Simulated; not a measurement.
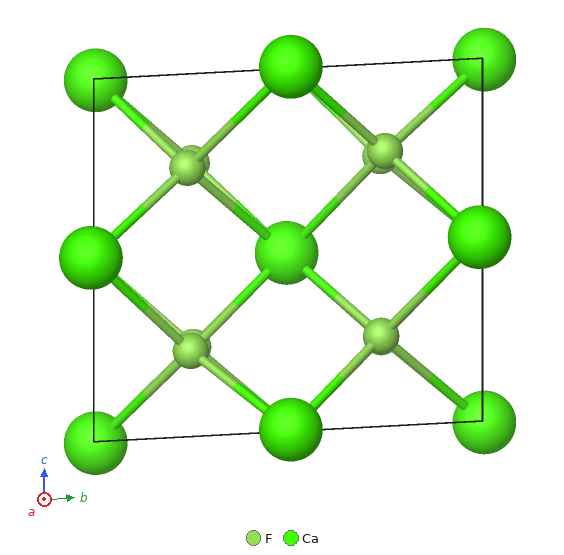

An orthographic ball-and-stick view of the structure, along the a axis. Thin lines show the unit cell, with boundary atoms drawn in all their periodic places.

Edges and angles: a = 5.01 Å, b = 5.40 Å, c = 5.04 Å, α = 86.88°, β = 85.85°, γ = 88.97°.

The composition is CaF$_{2}$.

To which atoms is each Ca bonded?

Answer. Each Ca has eight F in a distorted cubic arrangement at about 2.1 to 2.5 Å.

How many neighbours does F have, and of what kind?

Answer. Each F has four Ca in a distorted tetrahedral arrangement at about 2.1 to 2.5 Å.

Describe the connectivity.

Answer. The bonds build a three-dimensional framework.

Which ideal structure underlies this cell?

Answer. It is a distorted form of a face-centred cubic structure, space group Fm-3m (No. 225) within 0.60 Å: fluorite (CaF₂ type).

The structure was taken from a structure as deposited in the Crystallography Open Database. The cell was then strained or its atoms displaced on purpose. It was run through an electronic-structure code as a DFT input.

At this level of theory the run's own cell isn't at rest (compressed, at 25 GPa and force components up to 1.2 eV/Å), so its distances can differ from those at equilibrium, the more so the softer the solid.

Time and hardware: the r2SCAN single point behind this (12 atoms in its input) took 77 s of wall time on one thread of Arm Neoverse V2, with a peak memory of 0.67 GiB. Command: `dft run input.yaml --threads 1 --pin off --max-ram 2560MiB --backend cpu --events-out ev --progress --plain --runs-dir out`. The host was shared, and the program was a development build.
